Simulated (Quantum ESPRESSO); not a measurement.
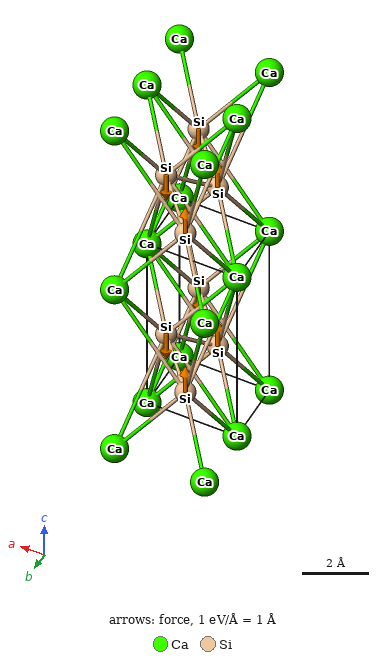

Starting geometry of a crystal of CaSi₂ (set up in P-3m1) with the computed forces as orange arrows. A ball-and-stick model of the cell of the calculation, repeated 1 × 2 × 2 with one cell outlined, seen from a free direction.

The run lets cell and atoms move.

All numbers below come from Quantum ESPRESSO, Kohn-Sham DFT of a periodic cell, PBEsol, PseudoDojo 0.4.1 SR PBEsol standard.

Input file:
```
&CONTROL
  calculation = 'vc-relax'
  prefix = 'pwscf'
  outdir = './tmp'
  pseudo_dir = './pseudo'
  tprnfor = .true.
  tstress = .true.
  disk_io = 'low'
  nstep = 40
  forc_conv_thr = 0.0004
  etot_conv_thr = 1d-05
/
&SYSTEM
  ibrav = 0
  nat = 3
  ntyp = 2
  ecutwfc = 68
  nbnd = 15
  occupations = 'smearing'
  smearing = 'fd'
  degauss = 0.00367493
/
&ELECTRONS
  conv_thr = 6d-10
  electron_maxstep = 120
  mixing_beta = 0.5
/
&IONS
  ion_dynamics = 'bfgs'
/
&CELL
  cell_dynamics = 'bfgs'
  press = 0
  press_conv_thr = 0.3
/
ATOMIC_SPECIES
Ca    40.0780 Ca.upf
Si    28.0850 Si.upf
CELL_PARAMETERS angstrom
   3.8500000000    0.0000000000    0.0000000000
  -1.9250000000    3.3341978046    0.0000000000
   0.0000000000    0.0000000000    5.2000000000
ATOMIC_POSITIONS crystal
Ca     0.0000000000    0.0000000000    0.0000000000
Si     0.6666666667    0.3333333333    0.6000000000
Si     0.3333333333    0.6666666667    0.4000000000
K_POINTS automatic
8 8 5 0 0 0
```

Command:
```bash
OMP_NUM_THREADS=1 pw.x -in pw.in > pw.out
```

> Is this structure relaxed? If not, where do the atoms go?

It isn't relaxed: the largest force vector, on Si atoms, is 0.87 eV/Å. The atoms end up moving mostly along the starting forces (cosine between the two patterns 1.00). Over 11 geometry steps the energy falls by 0.149 eV per cell of the calculation. The largest force component goes from 0.87 to 0.0019 eV/Å. The pressure goes from −3.14 to −0.01 GPa. The largest moves relative to the cell, 0.069 Å, are those of Si atoms. Ca stays in place. The volume changes by −6.6 %, with a = b 3.850 → 3.868 Å (+0.5 %), c 5.200 → 4.812 Å (−7.5 %). Among the contacts that change: Ca–Si 3.831 → 3.596 Å, Si–Si 2.454 → 2.381 Å, Ca–Si 3.044 → 2.993 Å. Among the angles between lasting bonds that change: Si–Si–Si 103.3° → 108.7°, Ca–Si–Si 87.6° → 83.2°, Ca–Si–Si 162.0° → 158.5°. The space group stays P-3m1 (No. 164). Cost: 7.3 min on 1 thread of Arm Neoverse V1, on a shared host, peak memory 0.1 GiB.

The version of Quantum ESPRESSO was 7.5.
